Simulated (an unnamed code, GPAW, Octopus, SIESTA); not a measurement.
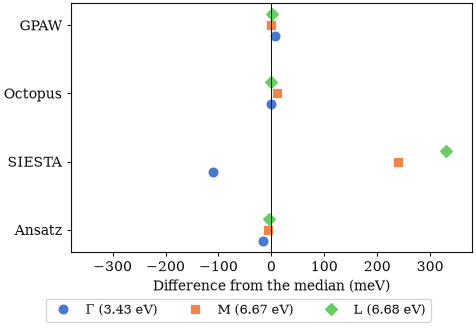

Direct gap at each named k point, for MgO, space group P-6m2 (No. 187), 2 atoms in the cell; a = 2.938 Å, c = 2.680 Å (hexagonal axes). Four programs ran PBE (no spin polarisation, no spin-orbit coupling) on the same cell and 10×10×10 k mesh. The plot shows each result less the median of the plane-wave and real-space runs, which the legend gives. The smallest gap over all k points computed is less than these values: 3.03 eV in the unnamed code, from the valence top at (0.3, 0.3, 0) in reduced coordinates to the conduction bottom at Γ.

How well do the programs agree?

The plane-wave and real-space programs (unnamed code, Octopus and GPAW) agree within 21 meV at these points. SIESTA departs by up to +330 meV (at L).

```csv
program,kind,valence electrons,Γ (eV),M (eV),L (eV)
unnamed code,plane waves,16,3.418,6.666,6.677
SIESTA,local basis,16,3.322,6.913,7.011
Octopus,real-space grid,16,3.433,6.684,6.681
GPAW,plane waves,16,3.439,6.673,6.682
```

Settings. Unnamed-code PAW, 420 eV cutoff, Fermi-Dirac smearing of 0.05 eV (unnamed code). PseudoDojo 0.4 standard (PBE files), DZP (energy shift 0.002 Ry) basis, Fermi-Dirac smearing of 0.05 eV (SIESTA). pseudodojo_pbe (PseudoDojo 0.5, PBE), Fermi-Dirac smearing of 0.05 eV (Octopus 16.4). GPAW PAW data sets (gpaw-data 1.2.1), 800 eV cutoff, Fermi-Dirac smearing of 0.05 eV (GPAW 26.7.0).

LDA, GGA and most meta-GGA functionals understate gaps. The usual form of MgO is rocksalt. SIESTA: the basis of atomic orbitals isn't converged, which shifts gaps and empty levels.

Wall time with 2 atoms in the input: PBE single point in the unnamed code, 1.8 s on 2 threads. Time covers all that its run computed. The hosts were shared, and the unnamed code was a development build.
